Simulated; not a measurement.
# Geometry relaxation of Ta (part 1 of 3)

Ta (slab, 16 atoms in the cell), computed with DFT PBE+D3(BJ), scalar-relativistic, plane waves, PAW, no spin polarisation.

The structure derives from an entry of the Crystallography Open Database. The input holds or restrains some coordinates. It belongs to a series of runs on one base structure; here: clean slab, lower planes held. Figures and captions count atoms from 1; the log counts them from 0 in places.

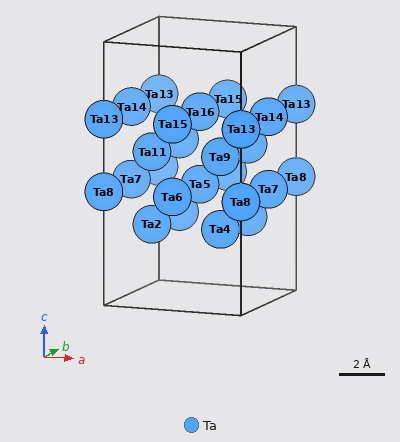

Fig. 1: The starting structure (spheres-only view of the cell of the calculation, with the vacuum cut short, seen slightly off an axis; atoms are numbered from 1 in the order of the input). An atom can appear more than once, as a periodic image.

Input
```yaml
crystal:
  lattice:
    - [6.5698933887, 0.0, 0.0]
    - [0.0, 6.5698933887, 0.0]
    - [0.0, 0.0, 20.9274200415]
  atoms:
    - { symbol: Ta, position: [0.25, 0.75, 0.3822735905] }
    - { symbol: Ta, position: [0.25, 0.25, 0.3822735905] }
    - { symbol: Ta, position: [0.75, 0.75, 0.3822735905] }
    - { symbol: Ta, position: [0.75, 0.25, 0.3822735905] }
    - { symbol: Ta, position: [0.5, 0.5, 0.4607578635] }
    - { symbol: Ta, position: [0.5, 0.0, 0.4607578635] }
    - { symbol: Ta, position: [0.0, 0.5, 0.4607578635] }
    - { symbol: Ta, position: [0.0, 0.0, 0.4607578635] }
    - { symbol: Ta, position: [0.75, 0.25, 0.5392421365] }
    - { symbol: Ta, position: [0.75, 0.75, 0.5392421365] }
    - { symbol: Ta, position: [0.25, 0.25, 0.5392421365] }
    - { symbol: Ta, position: [0.25, 0.75, 0.5392421365] }
    - { symbol: Ta, position: [0.0, 0.0, 0.6177264095] }
    - { symbol: Ta, position: [0.0, 0.5, 0.6177264095] }
    - { symbol: Ta, position: [0.5, 0.0, 0.6177264095] }
    - { symbol: Ta, position: [0.5, 0.5, 0.6177264095] }
basis:
  ecutwfc: 420
kpoints:
  mp_grid: { grid: [3, 3, 1] }
hamiltonian:
  xc: pbe
  dispersion: d3bj
scf:
  occupations: { method: gaussian, width: 0.1 }
output:
  forces: true
  eigenvalues: true
  write_density: true
  write_potential: true
  elf: true
  volumetric_format: npy
relax:
  adjacent_minimum: "off"
  f_tol: 0.03
  max_steps: 70
  constraints: [{ sites: [0, 1, 2, 3, 4, 5, 6, 7] }]
efield:
  axis: 3
  dipole_correction: true
  ramp_width: 0.04
```

Run on 4 threads of Intel Xeon (Sapphire Rapids), 16 GiB of memory available, shared host.

Launch command:
```bash
dft run input.yaml --threads 4 --pin off --max-ram 12288MiB --backend cpu --events-out ev --progress --plain --runs-dir out
```

Output
```
Engine: dft, x86_64-unknown-linux-gnu
Pseudopotentials: kind: paw
Pseudopotential: Ta, paw, valence charge 13, recommended cutoff 420 eV (normal), Ta.paw
Functional definition: PBE
  parameter kappa = 0.804
  parameter beta = 0.06672455060314922
  exchange = pbe_x(kappa = kappa, mu = beta*pi^2/3)
  correlation = pbe_c(beta = beta)
Crystal: 16 atoms, lattice volume = 903.301 Å³
Basis set: ecut = 420 eV, 17585 PW (Γ), exchange–correlation on 90×90×288 points (8 copies of the dense FFT grid, shifted against one another)
Bands: 125, of which v1, the nominal top of the filled ones, is band 104 counted from 1 (103 counted from 0)
Symmetry: 32 space group operations
k-points: 3 of 9
Non-local potential: Ta, projectors of the file, l = 0: 3, l = 1: 2, l = 2: 2, l = 3: 1
PAW form: soft (Blöchl's): semilocal exchange-correlation on the pseudo side does not see the compensation charge
PAW one-centre angular grid: Ta, 590 points (default); XC on 64 Gauss nodes
Initial density: superposition of atomic densities (neutral atoms: chi_scale 0, normalization atom), corrected by the library's trained network
Initial wavefunctions: pseudopotential atomic-orbital guess
Functional: x = pbe(κ = 0.804, μ = 0.2195149727645171), c = pbe(β = 0.06672455060314922)
SCF iter   1: F=—  HF=-158907.619917 eV  |F-HF|=—  |Δ(HF+E_count)|=         —  Δρ=8.28e-3  dr2=3.32e0  ethr=1.77e-3  p=0.000 e·Å  D=4.77e-14 V/Å  ΔV_dip=-0.00 eV  dr2_dipole=1.09e-6  V_vac-E_F(+/−)=3.91/3.91 eV  ⟨swp⟩=12.0  Hψ=1886  notcnv=0
efield: sawtooth ramp at fractional position 0.9800 (placed from the atoms, in the widest stretch of the axis that holds none; the zero of the levels goes with the place), width 0.0400; the density the first Hamiltonian is built on has a dipole p = 0.000 e·Å; the dipole correction subtracts the counter field D = 4.77e-14 V/Å, which shifts the + side's vacuum level by -0.00 eV against the − side's; the planar-averaged density in the ramp window peaks in size at 5.6e-5 e/Å³
preconditioner: auto → LDOS  [metal: Δε(μ)=0.099 eV  Ē_g=3.261 eV  σ=0.100 eV  W_gap=0.49  n_scr=138 (ndim 8)  ℏωp=11.1 eV  f_vac=0.564  D(μ)=11.83/eV (n_scr^D=66)  β→1.0]
SCF iter   2: F=—  HF=-158907.898571 eV  |F-HF|=—  |Δ(HF+E_count)|=   2.79e-1  Δρ=1.06e-2  dr2=9.07e0  ethr=1.59e-3  p=0.000 e·Å  D=3.55e-5 V/Å  ΔV_dip=-0.00 eV  dr2_dipole=3.11e-6  V_vac-E_F(+/−)=3.87/3.87 eV  ⟨swp⟩=3.0  Hψ=638  notcnv=0  defer=21  recentre
SCF iter   3: F=—  HF=-158907.375174 eV  |F-HF|=—  |Δ(HF+E_count)|=   5.23e-1  Δρ=3.58e-3  dr2=6.16e-1  ethr=1.59e-3  p=0.000 e·Å  D=1.06e-5 V/Å  ΔV_dip=-0.00 eV  dr2_dipole=3.49e-7  V_vac-E_F(+/−)=3.95/3.95 eV  ⟨swp⟩=3.0  Hψ=551  notcnv=0  defer=21
SCF iter   4: F=—  HF=-158907.342082 eV  |F-HF|=—  |Δ(HF+E_count)|=   3.31e-2  Δρ=6.90e-4  dr2=6.18e-3  ethr=2.96e-4  p=-0.000 e·Å  D=-1.40e-5 V/Å  ΔV_dip=0.00 eV  dr2_dipole=5.22e-8  V_vac-E_F(+/−)=3.98/3.98 eV  ⟨swp⟩=1.7  Hψ=457  notcnv=0  defer=21
SCF iter   5: F=—  HF=-158907.342116 eV  |F-HF|=—  |Δ(HF+E_count)|=   3.42e-5  Δρ=2.52e-4  dr2=3.40e-3  ethr=2.97e-6  p=-0.000 e·Å  D=-7.49e-6 V/Å  ΔV_dip=0.00 eV  dr2_dipole=3.43e-9  V_vac-E_F(+/−)=4.00/4.00 eV  ⟨swp⟩=3.0  Hψ=606  notcnv=0  defer=21
SCF iter   6: F=—  HF=-158907.342199 eV  |F-HF|=—  |Δ(HF+E_count)|=   8.34e-5  Δρ=7.81e-5  dr2=2.99e-4  ethr=1.63e-6  p=-0.000 e·Å  D=-5.46e-6 V/Å  ΔV_dip=0.00 eV  dr2_dipole=3.24e-10  V_vac-E_F(+/−)=4.01/4.01 eV  ⟨swp⟩=2.0  Hψ=429  notcnv=0  defer=21
SCF iter   7: F=-158907.342214 eV  HF=-158907.342221 eV  |F-HF|=7.01e-6  |Δ(HF+E_count)|=   2.11e-5  Δρ=2.56e-5  dr2=1.61e-5  ethr=1.08e-8  p=-0.000 e·Å  D=-2.01e-6 V/Å  ΔV_dip=0.00 eV  dr2_dipole=2.33e-12  V_vac-E_F(+/−)=4.02/4.02 eV  ⟨swp⟩=25.3  Hψ=4063  notcnv=0
SCF 1 converged in 7 iterations: F = -158907.342214 eV  dr2 = 1.61e-5
  greatest PAW one-centre occupation: 0.999 electrons in one spin orbital (limit 2), on the Ta atom at site 7 (counted from 0), in its partial waves of l = 0
relax step   1: F+E_penalty+E_count = -158907.34221354 eV  Δ(F+E_penalty+E_count) = +0.000e0 eV  max|allowed force component| = 6.655e-1 eV/Å  Δτ_max = 0.0000 Å  (7 SCF iters, dr2 threshold 2.25e-5 eV, accepted)
Initial density: handed on by an earlier stage of this run
Initial wavefunctions: those handed on with the density
iter 1 solved again at ethr=1.66e-3 eV; its pass at ethr=3.10e-3 eV (dr2=3.45e0 eV) is discarded
SCF iter   1: F=—  HF=-158907.719499 eV  |F-HF|=—  |Δ(HF+E_count)|=         —  Δρ=1.09e-2  dr2=3.61e0  ethr=1.66e-3  p=-0.000 e·Å  D=-3.94e-6 V/Å  ΔV_dip=0.00 eV  dr2_dipole=8.54e-2  V_vac-E_F(+/−)=4.07/4.07 eV  ⟨swp⟩=1.0  Hψ=1320  notcnv=0  defer=15
efield: sawtooth ramp at fractional position 0.9800 (handed on by an earlier solve), width 0.0400; the density the first Hamiltonian is built on has a dipole p = -0.000 e·Å; the dipole correction subtracts the counter field D = -3.94e-6 V/Å, which shifts the + side's vacuum level by +0.00 eV against the − side's; the planar-averaged density in the ramp window peaks in size at 4.5e-6 e/Å³
preconditioner: auto → LDOS  [metal: Δε(μ)=0.014 eV  Ē_g=3.370 eV  σ=0.100 eV  W_gap=0.08  n_scr=138 (ndim 8)  ℏωp=11.1 eV  f_vac=0.572  D(μ)=34.55/eV (n_scr^D=284)  β→1.0]
SCF iter   2: F=—  HF=-158907.398542 eV  |F-HF|=—  |Δ(HF+E_count)|=   3.21e-1  Δρ=5.09e-3  dr2=1.23e0  ethr=1.66e-3  p=0.073 e·Å  D=1.47e-2 V/Å  ΔV_dip=-0.31 eV  dr2_dipole=5.41e-1  V_vac-E_F(+/−)=3.76/4.07 eV  ⟨swp⟩=3.0  Hψ=539  notcnv=0  defer=15
SCF iter   3: F=—  HF=-158907.361701 eV  |F-HF|=—  |Δ(HF+E_count)|=   3.68e-2  Δρ=1.78e-3  dr2=2.39e-1  ethr=5.93e-4  p=0.047 e·Å  D=9.39e-3 V/Å  ΔV_dip=-0.20 eV  dr2_dipole=3.68e-2  V_vac-E_F(+/−)=3.84/4.03 eV  ⟨swp⟩=2.0  Hψ=543  notcnv=0  defer=21
SCF iter   4: F=—  HF=-158907.355122 eV  |F-HF|=—  |Δ(HF+E_count)|=   6.58e-3  Δρ=9.44e-4  dr2=4.84e-2  ethr=1.15e-4  p=0.048 e·Å  D=9.67e-3 V/Å  ΔV_dip=-0.20 eV  dr2_dipole=1.30e-2  V_vac-E_F(+/−)=3.80/4.00 eV  ⟨swp⟩=2.0  Hψ=471  notcnv=0  defer=21
SCF iter   5: F=—  HF=-158907.351299 eV  |F-HF|=—  |Δ(HF+E_count)|=   3.82e-3  Δρ=1.98e-4  dr2=3.55e-3  ethr=2.33e-5  p=0.048 e·Å  D=9.68e-3 V/Å  ΔV_dip=-0.20 eV  dr2_dipole=1.37e-3  V_vac-E_F(+/−)=3.79/3.99 eV  ⟨swp⟩=2.0  Hψ=469  notcnv=0  defer=21
SCF iter   6: F=—  HF=-158907.351152 eV  |F-HF|=—  |Δ(HF+E_count)|=   1.47e-4  Δρ=1.22e-4  dr2=6.03e-4  ethr=1.71e-6  p=0.048 e·Å  D=9.57e-3 V/Å  ΔV_dip=-0.20 eV  dr2_dipole=9.68e-5  V_vac-E_F(+/−)=3.79/3.99 eV  ⟨swp⟩=2.0  Hψ=511  notcnv=0  defer=21
SCF iter   7: F=—  HF=-158907.351124 eV  |F-HF|=—  |Δ(HF+E_count)|=   2.82e-5  Δρ=4.69e-5  dr2=8.68e-5  ethr=2.90e-7  p=0.048 e·Å  D=9.60e-3 V/Å  ΔV_dip=-0.20 eV  dr2_dipole=2.71e-5  V_vac-E_F(+/−)=3.78/3.99 eV  ⟨swp⟩=2.0  Hψ=493  notcnv=0  defer=21
SCF iter   8: F=-158907.351128 eV  HF=-158907.351130 eV  |F-HF|=2.34e-6  |Δ(HF+E_count)|=   6.69e-6  Δρ=1.56e-5  dr2=5.04e-6  ethr=1.33e-8  p=0.048 e·Å  D=9.63e-3 V/Å  ΔV_dip=-0.20 eV  dr2_dipole=2.47e-7  V_vac-E_F(+/−)=3.78/3.98 eV  ⟨swp⟩=26.7  Hψ=3940  notcnv=0
SCF 2 converged in 8 iterations: F = -158907.351128 eV  dr2 = 5.04e-6
  greatest PAW one-centre occupation: 1.000 electrons in one spin orbital (limit 2), on the Ta atom at site 11 (counted from 0), in its partial waves of l = 0
relax step   2: F+E_penalty+E_count = -158907.35112803 eV  Δ(F+E_penalty+E_count) = -8.914e-3 eV  max|allowed force component| = 7.071e-1 eV/Å  Δτ_max = 0.1991 Å  (8 SCF iters, dr2 threshold 2.77e-5 eV, accepted)
iter 1 solved again at ethr=5.00e-4 eV; its pass at ethr=3.10e-3 eV (dr2=1.04e0 eV) is discarded
SCF iter   1: F=—  HF=-158907.581776 eV  |F-HF|=—  |Δ(HF+E_count)|=         —  Δρ=5.59e-3  dr2=9.55e-1  ethr=5.00e-4  p=0.048 e·Å  D=9.63e-3 V/Å  ΔV_dip=-0.20 eV  dr2_dipole=1.36e-2  V_vac-E_F(+/−)=3.77/3.97 eV  ⟨swp⟩=1.0  Hψ=1123  notcnv=0  defer=22
efield: sawtooth ramp at fractional position 0.9800 (handed on by an earlier solve), width 0.0400; the density the first Hamiltonian is built on has a dipole p = 0.048 e·Å; the dipole correction subtracts the counter field D = 9.63e-3 V/Å, which shifts the + side's vacuum level by -0.20 eV against the − side's; the planar-averaged density in the ramp window peaks in size at 6.0e-6 e/Å³
preconditioner: auto → LDOS  [metal: Δε(μ)=0.069 eV  Ē_g=3.220 eV  σ=0.100 eV  W_gap=0.37  n_scr=138 (ndim 8)  ℏωp=11.1 eV  f_vac=0.567  D(μ)=22.14/eV (n_scr^D=130)  β→1.0]
SCF iter   2: F=—  HF=-158907.513856 eV  |F-HF|=—  |Δ(HF+E_count)|=   6.79e-2  Δρ=3.18e-3  dr2=2.74e-1  ethr=4.59e-4  p=0.016 e·Å  D=3.27e-3 V/Å  ΔV_dip=-0.07 eV  dr2_dipole=1.45e-2  V_vac-E_F(+/−)=3.91/3.98 eV  ⟨swp⟩=3.0  Hψ=528  notcnv=0  defer=22
SCF iter   3: F=—  HF=-158907.487034 eV  |F-HF|=—  |Δ(HF+E_count)|=   2.68e-2  Δρ=7.67e-4  dr2=2.69e-2  ethr=1.32e-4  p=0.027 e·Å  D=5.46e-3 V/Å  ΔV_dip=-0.11 eV  dr2_dipole=6.13e-9  V_vac-E_F(+/−)=3.88/3.99 eV  ⟨swp⟩=2.3  Hψ=475  notcnv=0  defer=22
SCF iter   4: F=—  HF=-158907.484696 eV  |F-HF|=—  |Δ(HF+E_count)|=   2.34e-3  Δρ=1.84e-4  dr2=9.82e-4  ethr=1.29e-5  p=0.022 e·Å  D=4.45e-3 V/Å  ΔV_dip=-0.09 eV  dr2_dipole=2.94e-5  V_vac-E_F(+/−)=3.90/3.99 eV  ⟨swp⟩=4.0  Hψ=537  notcnv=0  defer=20
SCF iter   5: F=—  HF=-158907.484591 eV  |F-HF|=—  |Δ(HF+E_count)|=   1.05e-4  Δρ=5.76e-5  dr2=1.96e-4  ethr=4.72e-7  p=0.020 e·Å  D=4.02e-3 V/Å  ΔV_dip=-0.08 eV  dr2_dipole=2.53e-5  V_vac-E_F(+/−)=3.91/4.00 eV  ⟨swp⟩=2.7  Hψ=569  notcnv=0  defer=20
SCF iter   6: F=-158907.484593 eV  HF=-158907.484603 eV  |F-HF|=9.97e-6  |Δ(HF+E_count)|=   1.19e-5  Δρ=2.31e-5  dr2=2.25e-5  ethr=1.50e-8  p=0.019 e·Å  D=3.71e-3 V/Å  ΔV_dip=-0.08 eV  dr2_dipole=1.27e-6  V_vac-E_F(+/−)=3.92/4.00 eV  ⟨swp⟩=26.7  Hψ=4137  notcnv=0
SCF 3 converged in 6 iterations: F = -158907.484593 eV  dr2 = 2.25e-5
relax step   3: F+E_penalty+E_count = -158907.48459321 eV  Δ(F+E_penalty+E_count) = -1.335e-1 eV  max|allowed force component| = 4.018e-2 eV/Å  Δτ_max = 0.1021 Å  (6 SCF iters, dr2 threshold 3.13e-5 eV, accepted)
```
